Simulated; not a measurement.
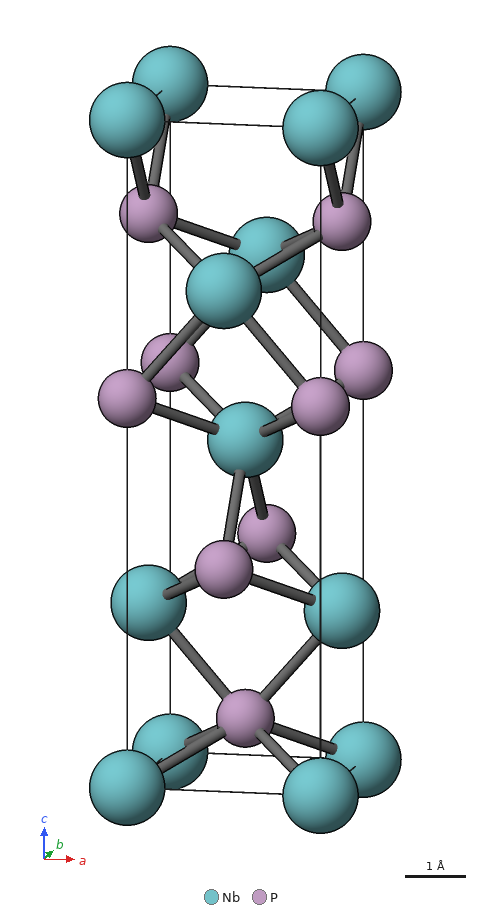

Ball-and-stick representation of a periodic structure, projected slightly off an axis. Thin lines show the conventional unit cell, with boundary atoms drawn in all their periodic places. Cell: a = 3.34 Å, b = 3.34 Å, c = 11.46 Å, α = 90.00°, β = 90.00°, γ = 90.00°.

The structure was taken from a structure listed in the Materials Project. Earlier steps of the study, as a rule a relaxation of our own, may have changed the cell and positions, so they can lie some per cent off the listed ones. It was the input of a calculation with the program.

Q: Characterise what is shown.

A: The material is NbP. The symmetry is that of I4_1md (No. 109), on a body-centred tetragonal lattice. One cell contains 4 Nb, 4 P, 8 atoms in all. Nb bonds to six P in a trigonal prismatic arrangement at about 2.5 Å. The neighbours of P are six Nb in a trigonal prismatic arrangement at about 2.5 Å. Some metal-metal contacts may not be counted. The bonds build a three-dimensional framework.

Electronic-structure method: DFT r2SCAN, scalar-relativistic, plane waves, PAW. Parameters: a kinetic-energy cutoff of 500 eV, k-points about 0.19 Å⁻¹ apart, Gaussian smearing of 0.05 eV, no spin polarisation.

Q: What is the band gap, if any?

A: No gap: in this calculation bands cross the Fermi level.

Q: How charged are the atoms, by the Bader scheme?

A: Nb +1.23 e; P -1.23 e.

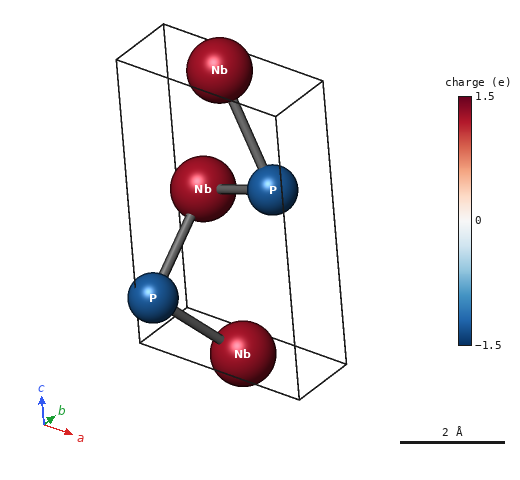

The atoms coloured by those charges. The run's cell of 4 atoms is drawn in a reduced setting, so axes and origin can differ from the first picture.

Q: Do the forces and the stress vanish for this geometry?

A: Yes. All forces vanish to within 0.01 eV/Å. The pressure is 0.0 GPa, close to zero.

Cost: the r2SCAN single point behind this (4 atoms in its input) needed 2.2 min of wall time on 4 threads of Arm Neoverse V1, with a peak memory of 1.4 GiB. Launch command: `dft run input.yaml --threads 4 --pin off --max-ram 7168MiB --backend cpu --events-out ev --progress --plain --runs-dir out`. The host was shared, and the program was a development build.
